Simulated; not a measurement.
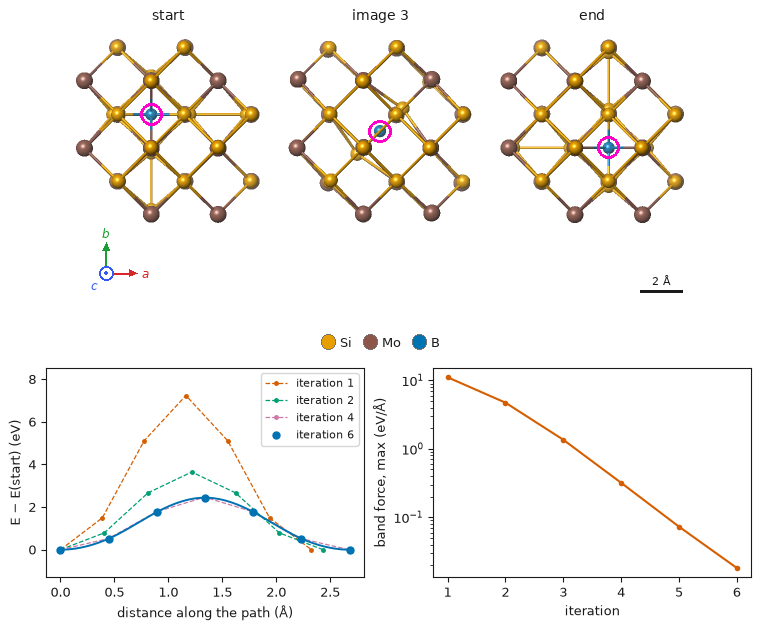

A nudged-elastic-band calculation for a defect cell of composition Si₁₆BMo₈ (25 atoms in the cell). Images are numbered from 0 (start) to 6 (end). The plot follows the band through its iterations. A ball-and-stick model of the atoms within 5.3 Å of the middle of the path, seen along the c axis. The moving atom is ringed, with any periodic copies. Bonds to atoms that aren't drawn are left out.

Theory: DFT PBE, scalar-relativistic, plane waves, PAW. Run with plane-wave cutoff 420 eV; k-point mesh 4 × 4 × 3; Gaussian smearing 0.1 eV; 5 movable images; climbing image.

Q: Judge this run.

A: The run is converged, with reservations. The band converged in 6 iterations. The largest component of the band force went from 11 to 0.018 eV/Å. The climbing image converged on the top of the path. Its curvatures weren't checked. The first iteration put the highest image at 7.23 eV. The two ends have the same energy, and the highest point, image 3, lies 2.44 eV above the start.

Limits of the set-up: the periodic images lie only 6.4 Å apart, so the values are limited by the cell's size.

The run took 8.2 min on 4 threads of Intel(R) Xeon(R) 6975P-C (Granite Rapids) (shared host), peak memory 4.1 GiB.
